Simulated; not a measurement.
# What a change does: band-structure calculation on Al2Cu

System: Al2Cu (Fm-3m, 3 atoms in the cell).
Method of run 1: DFT LDA, scalar-relativistic, plane waves, PAW, no spin polarisation.

The structure comes from a database or a generator, so it may or may not be a known phase. Text and figures count atoms from 1; the logs count them from 0 in places.

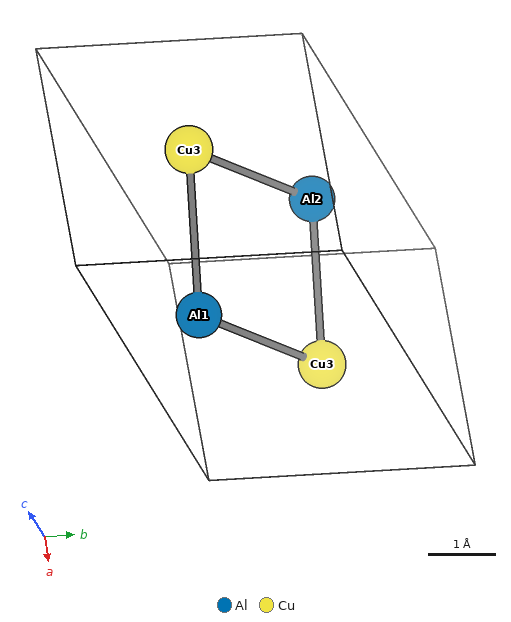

Fig. 1: The structure as given in the input (ball-and-stick view of the cell of the calculation, seen at an oblique angle; atoms are numbered from 1 in the order of the input). An atom can appear more than once, as a periodic image. Near neighbours in the periodic cell (some may lie outside the picture): Al has 4 Cu at 2.50 Å; Cu has 8 Al at 2.50 Å.

Input file, run 1:
```yaml
crystal:
  lattice:
    - [-2.0447501002, 2.0447501002, 2.8916747215]
    - [2.0447501002, -2.0447501002, 2.8916747215]
    - [2.0447501002, 2.0447501002, -2.8916747215]
  atoms:
    - { symbol: Al, position: [0.75, 0.25, 0.5] }
    - { symbol: Al, position: [0.25, 0.75, 0.5] }
    - { symbol: Cu, position: [0.5, 0.5, 0.0] }
basis:
  ecutwfc: 420
kpoints:
  mp_grid: { grid: [16, 16, 16] }
  band_path:
    path:
      - [[0.0, 0.0, 0.0], [0.50000222, -0.50000222, 0.0], [0.62500111, -0.37500334, 1.67e-06]]
      - [[0.37500167, -0.37500167, 0.37500167], [0.0, 0.0, 0.0], [0.49999889, -3.34e-06, 3.34e-06], [0.50000222, -0.50000222, 0.25000111], [0.50000222, -0.50000222, 0.0]]
    npoints: 14
hamiltonian:
  xc: lda
scf:
  occupations: { method: gaussian, width: 0.1 }
  n_extra_bands: 7
output:
  forces: true
  stress: true
  eigenvalues: true
  populations: true
  dos: { projected: true, de: 0.02, nscf_kmesh: { grid: [20, 20, 20] } }
  bader: true
  write_density: true
  write_potential: true
  elf: true
  volumetric_format: npy
```

Command:
```bash
dft run input.yaml --threads 1 --pin off --max-ram 2560MiB --backend cpu --events-out ev --progress --plain --runs-dir out
```

Hardware: 1 thread of Intel Xeon (Sapphire Rapids), 64 GiB of memory available, shared host.

Output, shortened to warnings, some set-up lines, iterations and results (run 1):
```
Warning: 32 symmetry operations that the atoms keep within the bar at which the run's group was sought (crystal.symmetry.tolerance 1.0e-5, or twice it) were not taken beside the 16 unitary ones that the detection took (of a slab, those that keep its plane). If the more symmetric cell is meant, write the vectors of crystal.lattice to more decimals, or, with the positions in fractional coordinates, …
Basis set: ecut = 420 eV, 941 PW (Γ)
Symmetry: 16 space group operations
k-points: 349 of 4096
Initial density: superposition of atomic densities (neutral atoms: chi_scale 0, normalization atom), corrected by the library's trained network
[...]
SCF iter   1: F=—  HF=-7582.071981 eV  |F-HF|=—  |Δ(HF+E_count)|=         —  Δρ=7.06e-3  dr2=1.01e-2  ethr=1.77e-3  ⟨swp⟩=5.5  Hψ=34677  notcnv=0  defer=15
SCF iter   2: F=—  HF=-7582.069089 eV  |F-HF|=—  |Δ(HF+E_count)|=   2.89e-3  Δρ=2.43e-3  dr2=3.16e-3  ethr=4.03e-5  ⟨swp⟩=2.2  Hψ=13306  notcnv=0  defer=43
SCF iter   3: F=—  HF=-7582.068732 eV  |F-HF|=—  |Δ(HF+E_count)|=   3.57e-4  Δρ=1.55e-3  dr2=1.04e-3  ethr=1.26e-5  ⟨swp⟩=1.0  Hψ=6271  notcnv=0  defer=43
SCF iter   4: F=—  HF=-7582.068518 eV  |F-HF|=—  |Δ(HF+E_count)|=   2.14e-4  Δρ=1.81e-4  dr2=1.89e-5  ethr=4.14e-6  ⟨swp⟩=1.5  Hψ=7526  notcnv=0  defer=43
SCF iter   5: F=—  HF=-7582.068505 eV  |F-HF|=—  |Δ(HF+E_count)|=   1.30e-5  Δρ=5.64e-5  dr2=1.44e-6  ethr=7.57e-8  ⟨swp⟩=2.5  Hψ=9214  notcnv=0  defer=43
SCF iter   6: F=-7582.068505 eV  HF=-7582.068505 eV  |F-HF|=2.39e-8  |Δ(HF+E_count)|=   3.58e-7  Δρ=9.43e-6  dr2=5.88e-8  ethr=4.00e-10  ⟨swp⟩=9.4  Hψ=45581  notcnv=0
SCF 1 converged in 6 iterations: F = -7582.068505 eV  dr2 = 5.88e-8
NSCF: frozen V_eff on 86 k-points
NSCF: frozen V_eff on 641 k-points
SCF converged after 6 iterations
Free energy (F): -7582.068505 eV
Harris-Foulkes:  -7582.068505 eV  (|F-HF|=2.39e-8)
Internal energy: -7582.064326 eV  (E = F + TS)
E sigma→0 (E₀):  -7582.066416 eV
Entropy (-TS):   -0.004179 eV (-1.393 meV/atom)
Fermi energy:    8.850707 eV
--- Per-component energies (eV) ---
  E_band       = -500.110572
  E_kinetic    = 346.093783
  E_local      = -5928.255198  (includes V_loc(G=0)·N_el)
  E_nonlocal   = 407.822133
  E_hartree    = 2649.014716
  E_xc         = -168.735159
  E_vxc        = -175.468178  (∫ρ·V_xc dr)
  E_paw        = -2473.288880  (= ΣΔE_a)
  E_vpaw       = -448.317390  (= ΣTr[D̂ρ^β])
  E_aug_tail   = 0.000184  (compensation charges beyond the density's cutoff)
  E_ewald      = -2415.276998
  E_core_change = 0.561093  (= ΣΔE_core)
  E_smearing   = -0.004179  (= −TS)
  E_closure    = 0.000000  (closes the sum)
  Σ components = -7582.068505   (vs F -7582.068505, Δ=0.00e0)
--- Forces (eV/Å), atoms counted from 1 ---
  atom   1  Al    -0.00000000    -0.00000000     0.00000000
  atom   2  Al     0.00000000    -0.00000000     0.00000000
  atom   3  Cu    -0.00000000    -0.00000000     0.00000000
  max |Σ_I F_I| component: 4.51e-17 eV/Å
--- Stress (GPa, compression-positive) ---
       -5.780703       0.000000       0.000000
        0.000000      -5.780703      -0.000000
        0.000000       0.000000      -5.779371
  P = ⅓ Tr σ = -5.7803 GPa (-57.803 kbar)
--- Löwdin populations: 3 sites ---
  site symbol       q [e]
     0     Al      3.2267
     1     Al      3.2267
     2     Cu     18.3691
  spilling = 0.007100 (of n_electrons = 25.000000)
--- Bader charges: 3 sites ---
  site symbol  charge [e]  shift [e]
     0     Al      1.2249     0.0028
     1     Al      1.2249     0.0028
     2     Cu     -2.4498     0.0056
  estimated error of the sums over rays = 2.2e-4 e
```

Run 2 used a changed input.

The two runs side by side:

```tsv
quantity	run 1	run 2
outcome	converged	converged
free energy per atom (eV)	−2527.3562	−2566.9131
energy per atom, smearing taken to zero (eV)	−2527.3555	−2566.9124
gap on the mesh (eV)	0.00	0.00
pressure (GPa)	−5.78	0.00
largest force (eV/Å)	0.000	0.000
SCF iterations	6	6
irreducible k-points	349	349
plane waves at Γ	941	941
wall time (shared host)	56 s	50 s
```

Which change of the input explains these differences?

The change (lines with − go, lines with + come):
```diff
-  xc: lda
+  xc: pbe
```

The total energies belong to different methods, so their difference says nothing on which is more stable or more accurate. The pressure goes from −5.78 to 0.00 GPa. The functional changes from LDA to PBE. Along LDA, PBEsol, PBE and RPBE the binding weakens and the preferred volume grows, so the same cell is under more pressure with the later ones. The number of SCF iterations is the same.

Output, shortened to warnings, some set-up lines, iterations and results (run 2):
```
Warning: 32 symmetry operations that the atoms keep within the bar at which the run's group was sought (crystal.symmetry.tolerance 1.0e-5, or twice it) were not taken beside the 16 unitary ones that the detection took (of a slab, those that keep its plane). If the more symmetric cell is meant, write the vectors of crystal.lattice to more decimals, or, with the positions in fractional coordinates, …
Basis set: ecut = 420 eV, 941 PW (Γ), exchange–correlation on 60×60×60 points (8 copies of the dense FFT grid, shifted against one another)
Symmetry: 16 space group operations
k-points: 349 of 4096
Initial density: superposition of atomic densities (neutral atoms: chi_scale 0, normalization atom), corrected by the library's trained network
[...]
SCF iter   1: F=—  HF=-7700.738584 eV  |F-HF|=—  |Δ(HF+E_count)|=         —  Δρ=1.42e-3  dr2=7.81e-4  ethr=1.77e-3  ⟨swp⟩=5.4  Hψ=34421  notcnv=0  defer=22
SCF iter   2: F=—  HF=-7700.738832 eV  |F-HF|=—  |Δ(HF+E_count)|=   2.48e-4  Δρ=8.54e-4  dr2=4.06e-4  ethr=3.12e-6  ⟨swp⟩=2.2  Hψ=12286  notcnv=0  defer=30
SCF iter   3: F=—  HF=-7700.739050 eV  |F-HF|=—  |Δ(HF+E_count)|=   2.18e-4  Δρ=5.47e-4  dr2=1.62e-4  ethr=1.63e-6  ⟨swp⟩=2.2  Hψ=8814  notcnv=0  defer=30
SCF iter   4: F=—  HF=-7700.739149 eV  |F-HF|=—  |Δ(HF+E_count)|=   9.88e-5  Δρ=1.47e-4  dr2=1.38e-5  ethr=6.47e-7  ⟨swp⟩=2.0  Hψ=8916  notcnv=0  defer=30
SCF iter   5: F=—  HF=-7700.739162 eV  |F-HF|=—  |Δ(HF+E_count)|=   1.27e-5  Δρ=6.11e-5  dr2=1.41e-6  ethr=5.53e-8  ⟨swp⟩=2.0  Hψ=9207  notcnv=0  defer=30
SCF iter   6: F=-7700.739161 eV  HF=-7700.739161 eV  |F-HF|=5.20e-8  |Δ(HF+E_count)|=   3.13e-7  Δρ=1.10e-5  dr2=4.90e-8  ethr=4.00e-10  ⟨swp⟩=9.4  Hψ=45039  notcnv=0
SCF 1 converged in 6 iterations: F = -7700.739161 eV  dr2 = 4.90e-8
NSCF: frozen V_eff on 86 k-points
NSCF: frozen V_eff on 641 k-points
SCF converged after 6 iterations
Free energy (F): -7700.739161 eV
Harris-Foulkes:  -7700.739161 eV  (|F-HF|=5.20e-8)
Internal energy: -7700.735044 eV  (E = F + TS)
E sigma→0 (E₀):  -7700.737103 eV
Entropy (-TS):   -0.004117 eV (-1.372 meV/atom)
Fermi energy:    9.101962 eV
--- Per-component energies (eV) ---
  E_band       = -496.889933
  E_kinetic    = 345.306031
  E_local      = -5920.888903  (includes V_loc(G=0)·N_el)
  E_nonlocal   = 401.414689
  E_hartree    = 2649.071343
  E_xc         = -169.983888
  E_vxc        = -174.807649  (∫ρ·V_xc dr)
  E_paw        = -2590.377561  (= ΣΔE_a)
  E_vpaw       = -446.075604  (= ΣTr[D̂ρ^β])
  E_aug_tail   = 0.000242  (compensation charges beyond the density's cutoff)
  E_ewald      = -2415.276998
  E_smearing   = -0.004117  (= −TS)
  E_closure    = -0.000000  (closes the sum)
  Σ components = -7700.739161   (vs F -7700.739161, Δ=0.00e0)
--- Forces (eV/Å), atoms counted from 1 ---
  atom   1  Al     0.00000000    -0.00000000     0.00000000
  atom   2  Al     0.00000000    -0.00000000     0.00000000
  atom   3  Cu    -0.00000000     0.00000000    -0.00000000
  max |Σ_I F_I| component: 1.39e-17 eV/Å
--- Stress (GPa, compression-positive) ---
        0.000439       0.000000       0.000000
        0.000000       0.000439       0.000000
        0.000000      -0.000000       0.001745
  P = ⅓ Tr σ = 0.0009 GPa (0.009 kbar)
--- Löwdin populations: 3 sites ---
  site symbol       q [e]
     0     Al      3.2345
     1     Al      3.2345
     2     Cu     18.3523
  spilling = 0.007145 (of n_electrons = 25.000000)
--- Bader charges: 3 sites ---
  site symbol  charge [e]  shift [e]
     0     Al      1.3284     0.0026
     1     Al      1.3284     0.0026
     2     Cu     -2.6567     0.0053
  estimated error of the sums over rays = 2.3e-4 e
```

For both runs: Warnings: near-symmetries of the structure were not used. For run 1: The cell is under a tension of 5.8 GPa at this level, so it is not at its volume of zero pressure.
